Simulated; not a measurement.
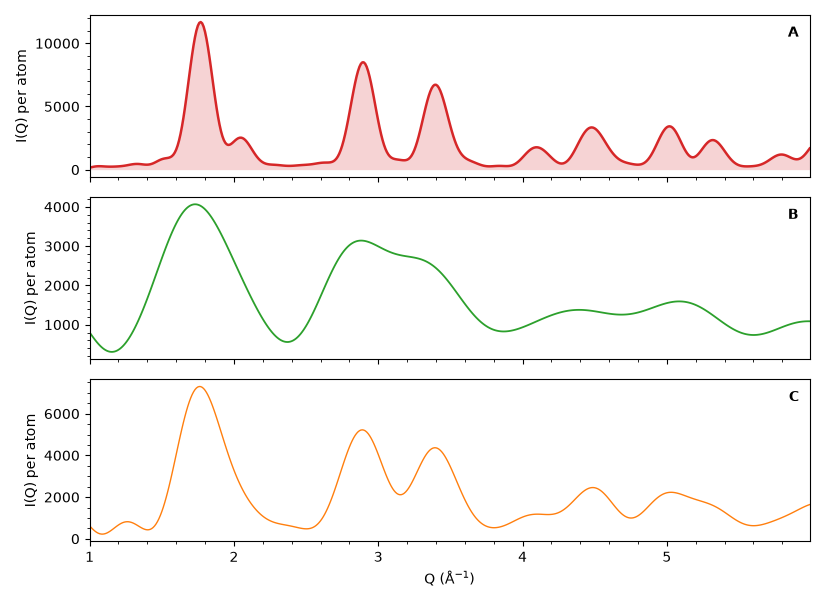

X-ray scattering of spheres cut from the crystal structure of HgSe (F-43m, a = 6.133 Å, b = 6.133 Å, c = 6.133 Å, α = 90.00°, β = 90.00°, γ = 90.00°), calculated atom by atom with the Debye equation (B = 0.5 Å², no relaxation of the surface). Basis of the simulation: the end point of a relaxation (final pressure about 1.3 GPa) with DFT, PAW plane waves, r2scan.

Q: The spheres are 14, 20 and 36 Å across. Which curve is which?

A: curve A: 36 Å (849 atoms); curve B: 14 Å (47 atoms); curve C: 20 Å (147 atoms). Peak widths go roughly as 2π/D, so the largest sphere has the sharpest peaks.

Q: Index the main peaks of the largest sphere.

A: Q ≈ 1.77 Å⁻¹: 111; Q ≈ 2.05 Å⁻¹: 200; Q ≈ 2.89 Å⁻¹: 220; Q ≈ 3.40 Å⁻¹: 311; Q ≈ 4.10 Å⁻¹: 400; Q ≈ 4.48 Å⁻¹: 331 + 420.

The run behind this (2 atoms in its input) took 11 s (wall time) on 2 threads of Intel Xeon 6975P-C (Granite Rapids), with a peak memory of 0.62 GiB. The host was shared, so the time is rough. The program was a development build.
